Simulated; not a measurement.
# Two runs on InSe

System: InSe (4 atoms in the cell).
Method of the first run: DFT PBE, scalar-relativistic, plane waves, PAW, PAW set soft_1, no spin polarisation.

The structure derives from an entry of the Crystallography Open Database. Text and figures count atoms from 1; the logs count them from 0 in places.

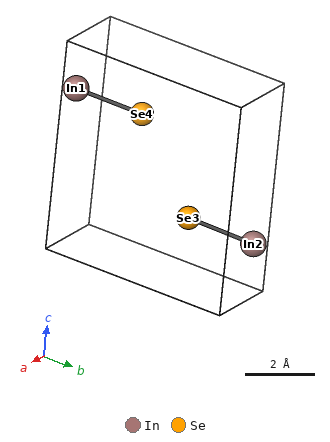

**Figure 1.** The input geometry (ball-and-stick view of the reduced cell, seen slightly off an axis; atoms are numbered from 1 in the order of the input). An atom can appear more than once, as a periodic image.

### The input, the first run
```yaml
crystal:
  lattice:
    - [5.7904844294, -2.0864057928, -0.0720728369]
    - [5.7904844294, 2.0864057928, -0.0720728369]
    - [-1.6236141043, 0.0, 5.3331423907]
  atoms:
    - { symbol: In, position: [0.8838990171, 0.8919028941, 0.0533034054] }
    - { symbol: In, position: [0.1080971059, 0.1161009829, 0.9466965946] }
    - { symbol: Se, position: [0.6721477865, 0.6605107405, 0.6952062322] }
    - { symbol: Se, position: [0.3394892595, 0.3278522135, 0.3047937678] }
basis:
  ecutwfc: 420
kpoints:
  mp_grid: { grid: [8, 8, 6] }
hamiltonian:
  xc: pbe
  pseudopotentials: { kind: paw, paw: { folder: soft_1 } }
scf:
  occupations: { method: gaussian, width: 0.05 }
output:
  forces: true
  stress: true
  eigenvalues: true
```

Command:
```bash
dft run input.yaml --threads 2 --pin off --max-ram 4096MiB --backend cpu --events-out ev --progress --plain --runs-dir out
```

Hardware: 2 threads of Arm Neoverse N1, 98 GiB of memory available, shared host.

### Output, shortened to warnings, some set-up lines, iterations and results (the first run)
```
Basis set: ecut = 420 eV, 2503 PW (Γ), exchange–correlation on 90×90×80 points (8 copies of the dense FFT grid, shifted against one another)
Symmetry: 2 space group operations
k-points: 114 of 384 (time reversal used)
Initial density: superposition of atomic densities (chi_scale 0.1, normalization cell, long waves kept (reshape's long-wave potential 0.04 eV rms))
[...]
SCF iter   1: F=—  HF=-22136.971210 eV  |F-HF|=—  |Δ(HF+E_count)|=         —  Δρ=3.83e-2  dr2=3.47e0  ethr=3.10e-3  ⟨swp⟩=6.7  Hψ=16667  notcnv=0
SCF iter   2: F=—  HF=-22136.072709 eV  |F-HF|=—  |Δ(HF+E_count)|=   8.99e-1  Δρ=1.57e-2  dr2=3.34e-1  ethr=3.10e-3  ⟨swp⟩=4.0  Hψ=8039  notcnv=0  defer=172
SCF iter   3: F=—  HF=-22135.962610 eV  |F-HF|=—  |Δ(HF+E_count)|=   1.10e-1  Δρ=6.56e-3  dr2=5.38e-2  ethr=5.75e-4  ⟨swp⟩=2.5  Hψ=7663  notcnv=0  defer=67
SCF iter   4: F=—  HF=-22135.953342 eV  |F-HF|=—  |Δ(HF+E_count)|=   9.27e-3  Δρ=1.34e-3  dr2=4.47e-3  ethr=9.28e-5  ⟨swp⟩=2.0  Hψ=7618  notcnv=0  defer=67
SCF iter   5: F=—  HF=-22135.954211 eV  |F-HF|=—  |Δ(HF+E_count)|=   8.68e-4  Δρ=6.11e-4  dr2=5.34e-4  ethr=7.70e-6  ⟨swp⟩=2.0  Hψ=7115  notcnv=0  defer=67
SCF iter   6: F=—  HF=-22135.954987 eV  |F-HF|=—  |Δ(HF+E_count)|=   7.77e-4  Δρ=1.53e-4  dr2=4.37e-5  ethr=9.20e-7  ⟨swp⟩=2.0  Hψ=4835  notcnv=0  defer=67
SCF iter   7: F=—  HF=-22135.955076 eV  |F-HF|=—  |Δ(HF+E_count)|=   8.91e-5  Δρ=4.07e-5  dr2=2.06e-6  ethr=7.54e-8  ⟨swp⟩=2.0  Hψ=6023  notcnv=0  defer=67
SCF iter   8: F=-22135.955084 eV  HF=-22135.955084 eV  |F-HF|=1.50e-7  |Δ(HF+E_count)|=   7.81e-6  Δρ=7.27e-6  dr2=9.99e-8  ethr=1.72e-10  ⟨swp⟩=7.2  Hψ=20998  notcnv=0
SCF 1 converged in 8 iterations: F = -22135.955084 eV  dr2 = 9.99e-8
SCF converged after 8 iterations
Free energy (F): -22135.955084 eV
Harris-Foulkes:  -22135.955084 eV  (|F-HF|=1.50e-7)
Internal energy: -22135.955084 eV  (E = F + TS)
E sigma→0 (E₀):  -22135.955084 eV
Fermi energy:    6.356488 eV
--- Per-component energies (eV) ---
  E_band       = -975.544858
  E_kinetic    = 655.359724
  E_local      = -8681.926704  (includes V_loc(G=0)·N_el)
  E_nonlocal   = -54.246538
  E_hartree    = 4196.786573
  E_xc         = -454.644562
  E_vxc        = -357.450695  (∫ρ·V_xc dr)
  E_paw        = -12678.882541  (= ΣΔE_a)
  E_vpaw       = -930.834756  (= ΣTr[D̂ρ^β])
  E_aug_tail   = -0.000470  (compensation charges beyond the density's cutoff)
  E_ewald      = -5118.400566
  E_smearing   = -0.000000  (= −TS)
  E_closure    = 0.000000  (closes the sum)
  Σ components = -22135.955084   (vs F -22135.955084, Δ=0.00e0)
--- Forces (eV/Å), atoms counted from 1 ---
  atom   1  In     0.00250248    -0.17256262    -0.07855277
  atom   2  In    -0.00250248    -0.17256262     0.07855277
  atom   3  Se     0.06932591     0.17257136    -0.06511063
  atom   4  Se    -0.06932591     0.17257136     0.06511063
  max |Σ_I F_I| component: 1.75e-5 eV/Å
--- Stress (GPa, compression-positive) ---
       -0.417990       0.000000      -0.358920
        0.000000      -0.166152       0.000000
       -0.358919       0.000000       0.146669
  P = ⅓ Tr σ = -0.1458 GPa (-1.458 kbar)
```

For the second run the input was changed thus:
```diff
-    - [5.7904844294, -2.0864057928, -0.0720728369]
-    - [5.7904844294, 2.0864057928, -0.0720728369]
-    - [-1.6236141043, 0.0, 5.3331423907]
+    - [5.5958799624, -1.9901958089, -0.3065999975]
+    - [5.5958799624, 1.9901958089, -0.3065999975]
+    - [-1.7787110593, 0.0, 5.8425948173]
```

Predict how the results change.

With the same functional and potentials, the second run lies 13.2 meV per atom higher. The gap on the mesh goes from 1.00 to 1.28 eV. The pressure goes from −0.15 to 0.60 GPa. The largest force goes from 0.197 to 0.315 eV/Å. The volume per atom goes from 32.09 to 31.99 Å³. The SCF takes 9 iterations against 8. The plane waves at Γ go from 2503 to 2489.

### Output, shortened to warnings, some set-up lines, iterations and results (the second run)
```
Basis set: ecut = 420 eV, 2489 PW (Γ), exchange–correlation on 80×80×90 points (8 copies of the dense FFT grid, shifted against one another)
Symmetry: 2 space group operations
k-points: 114 of 384 (time reversal used)
Initial density: superposition of atomic densities (chi_scale 0.1, normalization cell, long waves kept (reshape's long-wave potential 0.07 eV rms))
[...]
SCF iter   1: F=—  HF=-22137.129863 eV  |F-HF|=—  |Δ(HF+E_count)|=         —  Δρ=3.98e-2  dr2=4.47e0  ethr=3.10e-3  ⟨swp⟩=6.7  Hψ=16804  notcnv=0
SCF iter   2: F=—  HF=-22136.021114 eV  |F-HF|=—  |Δ(HF+E_count)|=    1.11e0  Δρ=1.58e-2  dr2=3.32e-1  ethr=3.10e-3  ⟨swp⟩=4.0  Hψ=8401  notcnv=0  defer=160
SCF iter   3: F=—  HF=-22135.911511 eV  |F-HF|=—  |Δ(HF+E_count)|=   1.10e-1  Δρ=7.18e-3  dr2=6.44e-2  ethr=5.72e-4  ⟨swp⟩=2.6  Hψ=8050  notcnv=0  defer=69
SCF iter   4: F=—  HF=-22135.900216 eV  |F-HF|=—  |Δ(HF+E_count)|=   1.13e-2  Δρ=1.38e-3  dr2=4.74e-3  ethr=1.11e-4  ⟨swp⟩=2.2  Hψ=7627  notcnv=0  defer=69
SCF iter   5: F=—  HF=-22135.901163 eV  |F-HF|=—  |Δ(HF+E_count)|=   9.47e-4  Δρ=6.37e-4  dr2=5.85e-4  ethr=8.17e-6  ⟨swp⟩=2.0  Hψ=7113  notcnv=0  defer=69
SCF iter   6: F=—  HF=-22135.902069 eV  |F-HF|=—  |Δ(HF+E_count)|=   9.06e-4  Δρ=1.58e-4  dr2=4.79e-5  ethr=1.01e-6  ⟨swp⟩=2.1  Hψ=4913  notcnv=0  defer=69
SCF iter   7: F=—  HF=-22135.902115 eV  |F-HF|=—  |Δ(HF+E_count)|=   4.57e-5  Δρ=4.35e-5  dr2=2.40e-6  ethr=8.25e-8  ⟨swp⟩=2.0  Hψ=6005  notcnv=0  defer=69
SCF iter   8: F=—  HF=-22135.902125 eV  |F-HF|=—  |Δ(HF+E_count)|=   9.97e-6  Δρ=8.92e-6  dr2=1.22e-7  ethr=4.15e-9  ⟨swp⟩=3.0  Hψ=7242  notcnv=0  defer=69
SCF iter   9: F=-22135.902125 eV  HF=-22135.902125 eV  |F-HF|=1.92e-8  |Δ(HF+E_count)|=   3.13e-7  Δρ=2.61e-6  dr2=9.80e-9  ethr=1.72e-10  ⟨swp⟩=8.8  Hψ=18022  notcnv=0
SCF 1 converged in 9 iterations: F = -22135.902125 eV  dr2 = 9.80e-9
SCF converged after 9 iterations
Free energy (F): -22135.902125 eV
Harris-Foulkes:  -22135.902125 eV  (|F-HF|=1.92e-8)
Internal energy: -22135.902125 eV  (E = F + TS)
E sigma→0 (E₀):  -22135.902125 eV
Fermi energy:    6.412815 eV
--- Per-component energies (eV) ---
  E_band       = -974.806122
  E_kinetic    = 656.234624
  E_local      = -8753.181812  (includes V_loc(G=0)·N_el)
  E_nonlocal   = -54.205978
  E_hartree    = 4232.645894
  E_xc         = -455.004475
  E_vxc        = -357.939220  (∫ρ·V_xc dr)
  E_paw        = -12678.986778  (= ΣΔE_a)
  E_vpaw       = -931.006032  (= ΣTr[D̂ρ^β])
  E_aug_tail   = -0.000472  (compensation charges beyond the density's cutoff)
  E_ewald      = -5083.403128
  E_smearing   = -0.000000  (= −TS)
  E_closure    = 0.000000  (closes the sum)
  Σ components = -22135.902125   (vs F -22135.902125, Δ=0.00e0)
--- Forces (eV/Å), atoms counted from 1 ---
  atom   1  In     0.02785243    -0.13628586     0.22088396
  atom   2  In    -0.02785243    -0.13628586    -0.22088396
  atom   3  Se    -0.19905814     0.13628513     0.20209196
  atom   4  Se     0.19905814     0.13628513    -0.20209196
  max |Σ_I F_I| component: 1.47e-6 eV/Å
--- Stress (GPa, compression-positive) ---
        1.377207      -0.000000       1.126862
       -0.000000       0.885503       0.000000
        1.126862       0.000000      -0.457798
  P = ⅓ Tr σ = 0.6016 GPa (6.016 kbar)
```

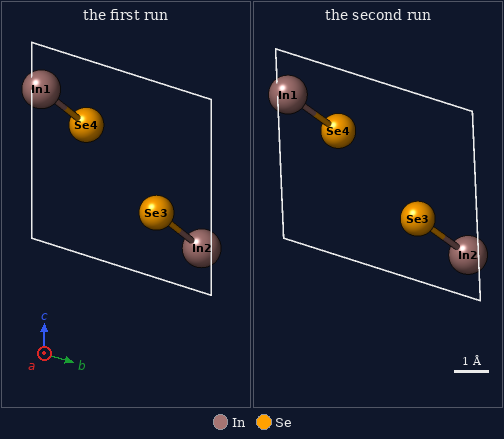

**Figure 2.** The two input geometries at one scale (ball-and-stick view of the reduced cell, along the a axis). The atoms keep their places relative to the cell (all moves are under 0.005 Å). The drawn cell changes as follows: a 4.173 → 3.980 Å (−4.6 %), b 5.575 → 6.107 Å (+9.6 %), c 6.155 → 5.947 Å (−3.4 %), α 106.6° → 108.9°, β 109.8° → 109.6°; the volume changes by −0.3 %. Among the contacts that change: In1–Se3 2.733 → 2.688 Å, In1–In2 2.834 → 2.804 Å, In1–Se4 2.660 → 2.679 Å.

### The two runs side by side

| quantity | the first run | the second run |
| --- | --- | --- |
| outcome | converged | converged |
| free energy per atom (eV) | −5533.9888 | −5533.9755 |
| gap on the mesh (eV) | 1.00 | 1.28 |
| pressure (GPa) | −0.15 | 0.60 |
| volume per atom (Å³) | 32.09 | 31.99 |
| largest force (eV/Å) | 0.197 | 0.315 |
| SCF iterations | 8 | 9 |
| irreducible k-points | 114 | 114 |
| plane waves at Γ | 2503 | 2489 |
| wall time (shared host) | 42 s | 41 s |
